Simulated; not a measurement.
A structure file:

```
CELL_PARAMETERS angstrom
3.89664 0.00000 0.00000
0.00000 3.89664 0.00000
0.00000 0.00000 23.07328
ATOMIC_POSITIONS crystal
Y 0.00000 0.00000 0.30758
Y 0.50000 0.50000 0.19242
S 0.00000 0.00000 0.17357
S 0.50000 0.50000 0.32643
Y 0.50000 0.50000 0.80758
Y 0.00000 0.00000 0.69242
S 0.50000 0.50000 0.67357
S 0.00000 0.00000 0.82643
```

### Interpret the file: composition, symmetry and coordination.

The structure is one of YS. Its lattice is body-centred tetragonal, its space group I4/mmm (No. 139). Cell content: 4 Y, 4 S, that is 4 formula units. The neighbours of Y are five S in a distorted square pyramidal arrangement at 2.79 to 3.09 Å. About every S there are five Y in a distorted square pyramidal arrangement at 2.79 to 3.09 Å. The bonds build YS layers parallel to (001).

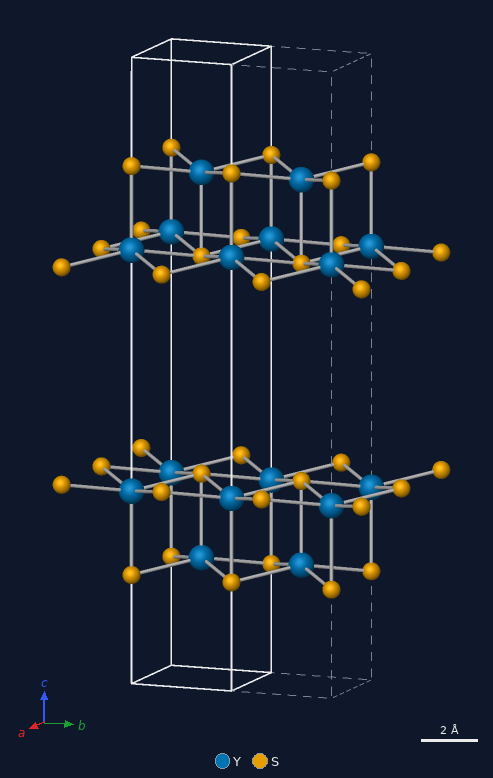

A ball-and-stick rendering, viewed slightly off an axis. The picture spans 1×2×1 cells, one conventional unit cell being drawn with solid lines. Some neighbours outside the box are added. Colours: yttrium blue, sulfur orange.

The structure comes from a structure listed in the Materials Project. The cell was then strained or its atoms displaced on purpose. It went into a calculation with the program.

At this level of theory the cell isn't at rest (force components up to 1.0 eV/Å), so its distances can differ from those at equilibrium, the more so the softer the solid.

The PBE single point behind this (4 atoms in its input) took 72 s (wall time) on one thread (processor not recorded). The program was a development build.
